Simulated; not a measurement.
C: several calculations on one system

### Relaxation

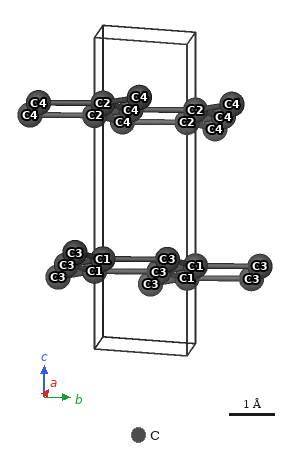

A crystal of C (set up in P6_3/mmc), before the relaxation. The picture is a ball-and-stick view of the cell of the calculation, seen from a free direction.

Case: biaxial strain in the a-b plane of +1.5 %; c and atoms relaxed.

Theory: DFT r2SCAN, scalar-relativistic, plane waves, PAW.

Input file:
```yaml
crystal:
  lattice:
    - [2.4926452998, 0.0, 0.0]
    - [-1.2463226499, 2.1586941522, 0.0]
    - [0.0, 0.0, 6.9730990672]
  atoms:
    - { symbol: C, position: [0.0, 0.0, 0.25] }
    - { symbol: C, position: [0.0, 0.0, 0.75] }
    - { symbol: C, position: [0.3333333333, 0.6666666667, 0.25] }
    - { symbol: C, position: [0.6666666667, 0.3333333333, 0.75] }
basis:
  ecutwfc: 500
kpoints:
  mp_grid: { grid: [24, 24, 8] }
hamiltonian:
  xc: r2scan
scf:
  occupations: { method: gaussian, width: 0.1 }
output:
  forces: true
  stress: true
  eigenvalues: true
relax:
  adjacent_minimum: "off"
  f_tol: 0.008
  max_steps: 40
  cell: { stress_tol: 0.015, fix: [a, b, gamma] }
```

Launched with:
```bash
dft run input.yaml --threads 1 --pin off --max-ram 2560MiB --backend cpu --events-out ev --progress --plain --runs-dir out
```

Where does the relaxation end?

Answer. After 3 accepted moves (4 points after the start) the energy has fallen by 0.2 meV per atom. All forces vanish by symmetry, so only the cell relaxes. The pressure goes from −11.41 to −11.33 GPa. At 1 point the geometry stayed and the basis and grid were re-selected for the new cell (energy shift of less than 0.05 meV per atom at most each time). The atoms keep their places relative to the cell (all moves are under 0.005 Å). The drawn cell changes as follows: a = b unchanged at 2.493 Å, c 6.973 → 7.080 Å (+1.5 %); the volume changes by +1.5 %. The space group stays P6_3/mmc (No. 194).

After the run, drawn alike:

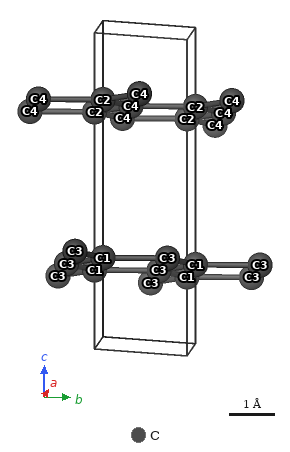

Limits of the set-up: without a dispersion correction the spacing of layers or molecules that only dispersion holds together is unreliable.

### Relaxation

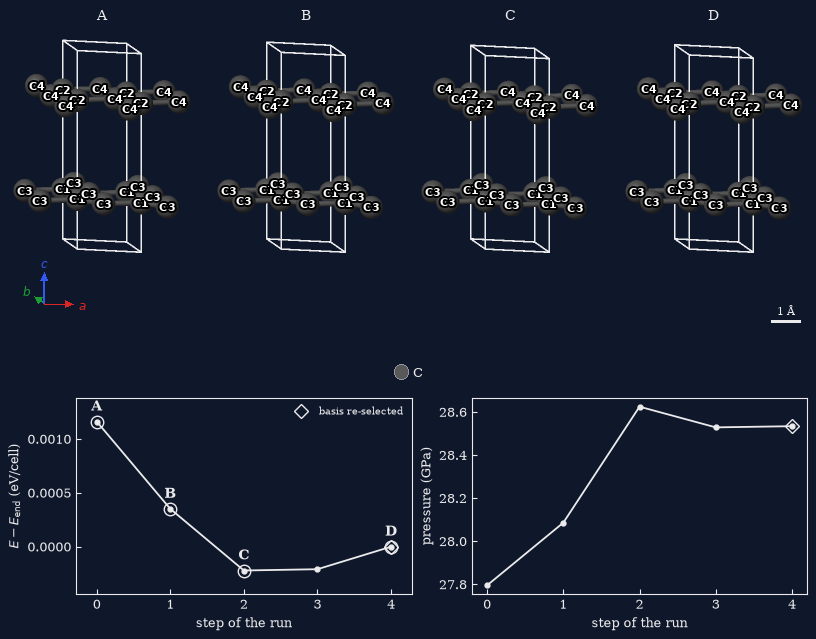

Frames of a relaxation of crystalline C (set up in P6_3/mmc), marked on the history of the run. The picture is a ball-and-stick view of the cell of the calculation, seen slightly off an axis.

Case: biaxial strain in the a-b plane of -3.0 %; c and atoms relaxed.

Method: DFT r2SCAN, scalar-relativistic, plane waves, PAW. (plane-wave cutoff 500 eV; k-point mesh 24 × 24 × 8; occupations gaussian; smearing width 0.1 eV; no spin polarisation; cell relaxed at fixed a, b, gamma; force threshold 0.008 eV/Å; at most 40 steps)

**What happens along the run?**

The atoms keep their places relative to the cell (all moves are under 0.005 Å). The volume changes by −2.2 %, with a = b unchanged at 2.382 Å, c 7.163 → 7.004 Å (−2.2 %). The space group stays P6_3/mmc (No. 194). The energy falls by 1.2 meV per cell of the calculation in 3 accepted moves (4 points after the start). All forces vanish by symmetry, so only the cell relaxes. Pressure: 27.80 GPa at the start and 28.53 GPa at the end. At 1 point the geometry stayed and the basis and grid were re-selected for the new cell (energy shift of 0.2 meV per cell of the calculation at most each time). Energy changes below include the shifts from bases selected anew. From step 0 to 1: volume −0.9 %, energy −0.8 meV per cell of the calculation. From step 1 to 2: volume −1.6 %, energy −0.6 meV per cell of the calculation. From step 2 to 4: volume +0.3 %, energy +0.2 meV per cell of the calculation.

Limits of the set-up: without a dispersion correction the spacing of layers or molecules that only dispersion holds together is unreliable.

### Series

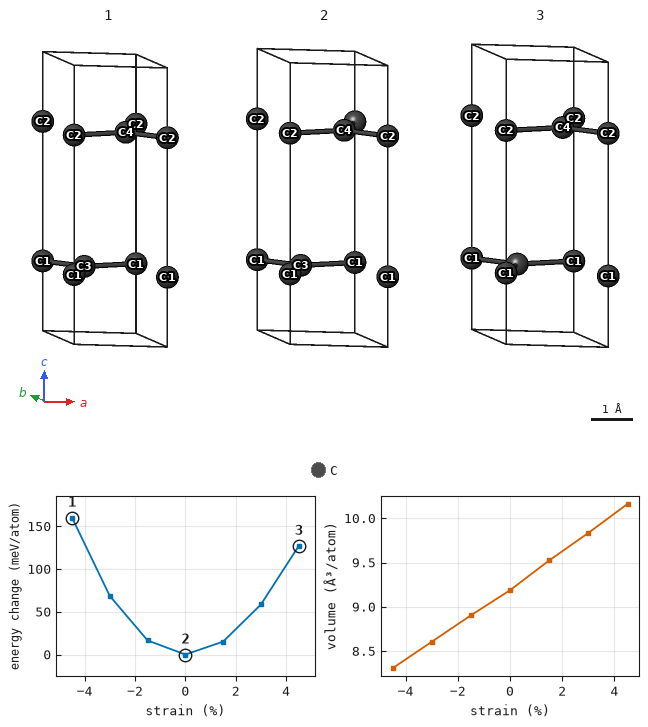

Members of a series of calculations on solid C (set up in P6_3/mmc), marked on the first curve. The picture is a ball-and-stick view of the cell of the calculation, seen slightly off an axis.

Computed with DFT r2SCAN, scalar-relativistic, plane waves, PAW. Settings: plane-wave cutoff 500 eV; k-point mesh 24 × 24 × 8; occupations gaussian; smearing width 0.1 eV; no spin polarisation.

Q: Describe the series.

A: Biaxial strain in the a–b plane, c and atoms relaxed. 1 (strain −4.5 %): energy change 160 meV/atom, volume 8.31 Å³ per atom. 2 (strain 0.0 %): energy change 0.0 meV/atom, volume 9.19 Å³ per atom. 3 (strain 4.5 %): energy change 127 meV/atom, volume 10.16 Å³ per atom. The rest compares 1 with 3. Cell: a = b 2.345 → 2.566 Å (+9.4 %), c 6.975 → 7.127 Å (+2.2 %). Volume +22.3 %. Among the bonded contacts that change: C–C 1.354 → 1.482 Å.

Limits of the set-up: without a dispersion correction the spacing of layers or molecules that only dispersion holds together is unreliable.

Wall time of the runs with 4 atoms in the input, where recorded: r2SCAN single point, 22 s on one thread of Intel Xeon Platinum 8259CL (Skylake/Cascade Lake); r2SCAN cell relaxation (6 runs), 61 s to 2.4 min each on one thread of Arm Neoverse V2. Each time covers all that its run computed. The hosts were shared, and the program was a development build.
